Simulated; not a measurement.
## Energy of MnHg along a strain of the cell

System: MnHg (2 atoms in the cell).
Method: DFT PBEsol, scalar-relativistic, plane waves, PAW, spin-polarised.

The 5 runs differ only in the geometry, by a strain of the cell at fixed fractional positions. Against run 3, the strain is εxx = η and εyy = η. The structure derives from an entry of the Crystallography Open Database.

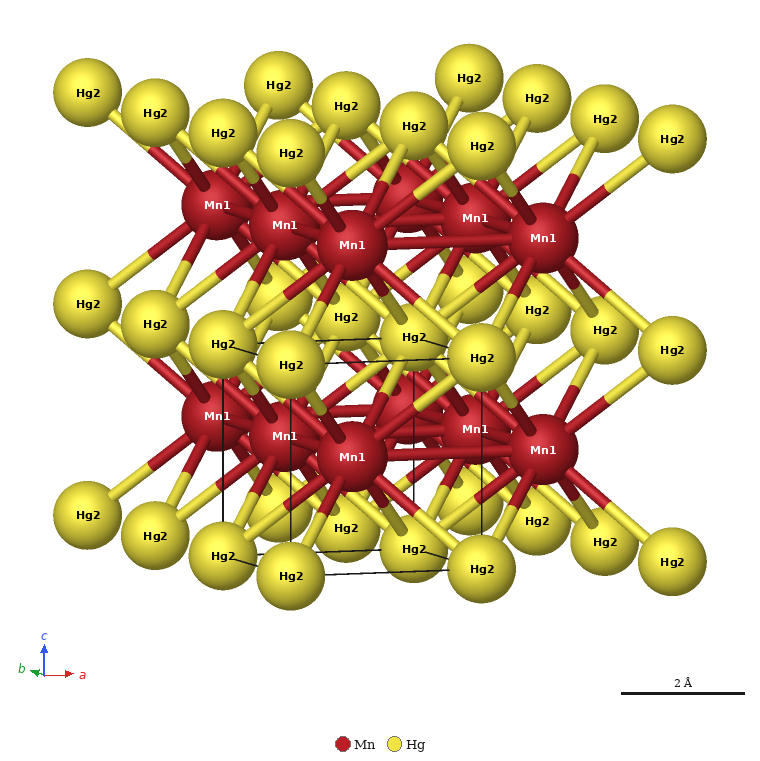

Figure 1. The structure of run 3 (ball-and-stick view of the cell of the calculation, repeated 2 × 3 × 2, seen slightly off an axis; atoms are numbered from 1 in the order of the input). An atom can appear more than once, as a periodic image.

### Input of run 3
```yaml
crystal:
  lattice:
    - [3.315, 0.0, 0.0]
    - [0.0, 3.315, 0.0]
    - [0.0, 0.0, 3.48075]
  atoms:
    - { symbol: Mn, position: [0.5, 0.5, 0.5], spin: 4.23 }
    - { symbol: Hg, position: [0.0, 0.0, 0.0] }
basis:
  ecutwfc: 420
kpoints:
  mp_grid: { grid: [14, 14, 14] }
hamiltonian:
  xc: pbesol
scf:
  occupations: { method: gaussian, width: 0.15 }
output:
  forces: true
  stress: true
  eigenvalues: true
  populations: true
magnetization:
  spin_polarized: true
```

Command:
```bash
dft run input.yaml --threads 1 --pin off --max-ram 2560MiB --backend cpu --events-out ev --progress --plain --runs-dir out
```

Lattice vectors (Å) and fractional positions of run 3:
```
   3.315000    0.000000    0.000000
   0.000000    3.315000    0.000000
   0.000000    0.000000    3.480750
Mn  0.500000  0.500000  0.500000
Hg  0.000000  0.000000  0.000000
```

Run 2 differs from it as follows:
```diff
-    - [3.315, 0.0, 0.0]
-    - [0.0, 3.315, 0.0]
+    - [3.232125, 0.0, 0.0]
+    - [0.0, 3.232125, 0.0]
```

### Results, with one run withheld

```csv
run,strain parameter η (%),"free energy per atom, from the lowest run given (meV)",pressure (GPa)
1,−5.0000,0.00,−1.24
2,−2.5000,?,?
3,0.0000,55.62,−7.80
4,2.5000,108.80,−9.74
5,5.0000,173.64,−11.14
```

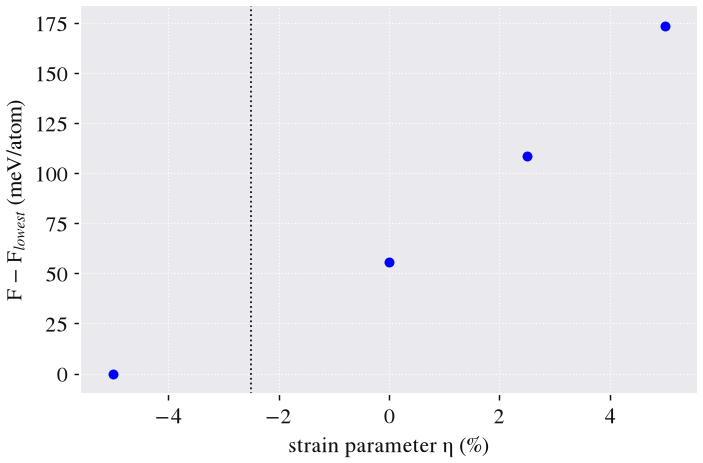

Figure 2. Free energy per atom of the runs given; the dotted line marks run 2.

Estimate the energy of run 2 from the others.

A quadratic polynomial in the coordinate, fitted to the 4 runs given, misses them by at most 1.15 meV per atom. With x = η − 0.6250, it reads F = 67.844 + 18.945 x + 1.2193 x² (meV per atom). At run 2 it gives 20.55 meV per atom, and the run itself gives 17.91. The fit has no minimum inside this range. The fit misses that run by 2.64 meV per atom.

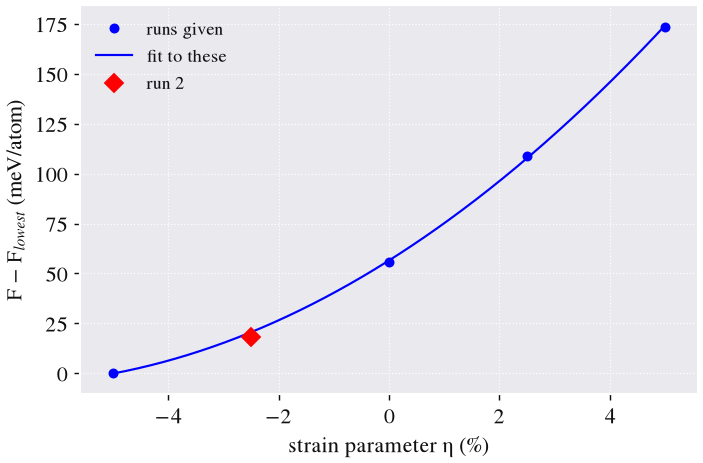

Figure 3. The fit and the withheld run.

### Output, shortened to warnings, some set-up lines, iterations and results (run 2)
```
Basis set: ecut = 420 eV, 707 PW (Γ), exchange–correlation on 48×48×48 points (8 copies of the dense FFT grid, shifted against one another)
Symmetry: 16 space group operations
k-points: 288 of 2744
Initial density: superposition of atomic densities (chi_scale 0.1, normalization cell)
[...]
SCF iter   1: F=—  HF=-17535.906292 eV  |F-HF|=—  |Δ(HF+E_count)|=         —  Δρ=3.20e-2 (↑2.88e-2 ↓3.20e-2)  dr2=1.89e0  dr2_m=1.10e-2  M=3.955 μB ∫|m|=4.118 μB  β_m=0.30  …
SCF iter   2: F=—  HF=-17535.992734 eV  |F-HF|=—  |Δ(HF+E_count)|=   8.64e-2  Δρ=2.21e-2 (↑1.79e-2 ↓2.21e-2)  dr2=9.17e-1  dr2_m=7.14e-3  M=3.926 μB ∫|m|=4.105 μB  β_m=0.58  …
SCF iter   3: F=—  HF=-17536.051627 eV  |F-HF|=—  |Δ(HF+E_count)|=   5.89e-2  Δρ=6.98e-3 (↑5.36e-3 ↓6.98e-3)  dr2=8.51e-2  dr2_m=1.13e-3  M=3.864 μB ∫|m|=4.086 μB  β_m=0.74  …
SCF iter   4: F=—  HF=-17536.032342 eV  |F-HF|=—  |Δ(HF+E_count)|=   1.93e-2  Δρ=7.09e-3 (↑7.09e-3 ↓3.70e-3)  dr2=2.14e-2  dr2_m=1.10e-3  M=3.858 μB ∫|m|=4.089 μB  β_m=0.65  …
SCF iter   5: F=—  HF=-17536.033210 eV  |F-HF|=—  |Δ(HF+E_count)|=   8.68e-4  Δρ=2.41e-3 (↑1.02e-3 ↓2.41e-3)  dr2=2.15e-3  dr2_m=3.18e-4  M=3.875 μB ∫|m|=4.105 μB  β_m=0.83  …
SCF iter   6: F=—  HF=-17536.036087 eV  |F-HF|=—  |Δ(HF+E_count)|=   2.88e-3  Δρ=6.45e-4 (↑5.47e-4 ↓6.45e-4)  dr2=1.89e-4  dr2_m=8.27e-5  M=3.889 μB ∫|m|=4.118 μB  β_m=0.91  …
SCF iter   7: F=—  HF=-17536.036052 eV  |F-HF|=—  |Δ(HF+E_count)|=   3.47e-5  Δρ=2.62e-4 (↑2.62e-4 ↓1.22e-4)  dr2=2.89e-5  dr2_m=3.32e-6  M=3.892 μB ∫|m|=4.121 μB  β_m=0.96  …
SCF iter   8: F=—  HF=-17536.036049 eV  |F-HF|=—  |Δ(HF+E_count)|=   3.27e-6  Δρ=3.17e-5 (↑1.23e-5 ↓3.17e-5)  dr2=4.51e-7  dr2_m=7.65e-8  M=3.892 μB ∫|m|=4.121 μB  β_m=0.98  …
SCF iter   9: F=—  HF=-17536.036049 eV  |F-HF|=—  |Δ(HF+E_count)|=   2.90e-7  Δρ=1.01e-5 (↑8.85e-6 ↓1.01e-5)  dr2=1.16e-7  dr2_m=1.96e-9  M=3.892 μB ∫|m|=4.121 μB  β_m=0.99  …
SCF iter  10: F=-17536.036049 eV  HF=-17536.036049 eV  |F-HF|=1.56e-9  |Δ(HF+E_count)|=   1.03e-8  Δρ=1.84e-6 (↑1.53e-6 ↓1.84e-6)  dr2=3.73e-9  dr2_m=6.98e-11  M=3.892 μB …
SCF 1 converged in 10 iterations: F = -17536.036049 eV  dr2 = 3.73e-9
SCF converged after 10 iterations
Magnetization: 3.8919 μB (19.4460 up, 15.5540 down)
Absolute magnetization: 4.1253 μB (∫|ρ↑−ρ↓|, with the PAW one-centre terms)
Spin contamination: 0.1345 ħ² per cell (⟨S²⟩ above its minimum at these occupations)
Per-site moments (μB) at R_I (Å): [(3.8526954390091968, 1.184975529194092), (-0.025692246650018118, 1.184975529194092)]
Free energy (F): -17536.036049 eV
Harris-Foulkes:  -17536.036049 eV  (|F-HF|=1.56e-9)
Internal energy: -17536.016255 eV  (E = F + TS)
E sigma→0 (E₀):  -17536.026152 eV
Entropy (-TS):   -0.019794 eV (-9.897 meV/atom)
Fermi energy:    16.093876 eV
--- Per-component energies (eV) ---
  E_band       = -598.586049
  E_kinetic    = 904.259717
  E_local      = -4248.092921  (includes V_loc(G=0)·N_el)
  E_nonlocal   = 325.500967
  E_hartree    = 1785.847998
  E_xc         = -330.237494
  E_vxc        = -404.709501  (∫ρ·V_xc dr)
  E_paw        = -11074.904011  (= ΣΔE_a)
  E_vpaw       = -747.238077  (= ΣTr[D̂ρ^β])
  E_aug_tail   = 0.000866  (compensation charges beyond the density's cutoff)
  E_ewald      = -4898.889679
  E_core_change = 0.498302  (= ΣΔE_core)
  E_smearing   = -0.019794  (= −TS)
  E_closure    = -0.000000  (closes the sum)
  Σ components = -17536.036049   (vs F -17536.036049, Δ=0.00e0)
--- Forces (eV/Å), atoms counted from 1 ---
  atom   1  Mn     0.00000000    -0.00000000    -0.00000000
  atom   2  Hg    -0.00000000     0.00000000     0.00000000
  max |Σ_I F_I| component: 8.30e-29 eV/Å
--- Stress (GPa, compression-positive) ---
       -4.889681      -0.000000      -0.000000
       -0.000000      -4.889681      -0.000000
       -0.000000      -0.000000      -5.245106
  P = ⅓ Tr σ = -5.0082 GPa (-50.082 kbar)
--- Löwdin populations: 2 sites ---
  site symbol       q [e]    m [muB]
     0     Mn     14.8340     4.0067
     1     Hg     19.3516     0.0111
  spilling = 0.023268 (of n_electrons = 35.000000)
```

Notes: Spin–orbit coupling is left out, which matters for Hg.

Cost: 5 timed runs behind this (PBEsol single point; inputs of 2 atoms) took 16 to 38 s of wall time each (median 38 s), on one thread of Arm Neoverse V1. The hosts were shared with other jobs. The program was a development build.
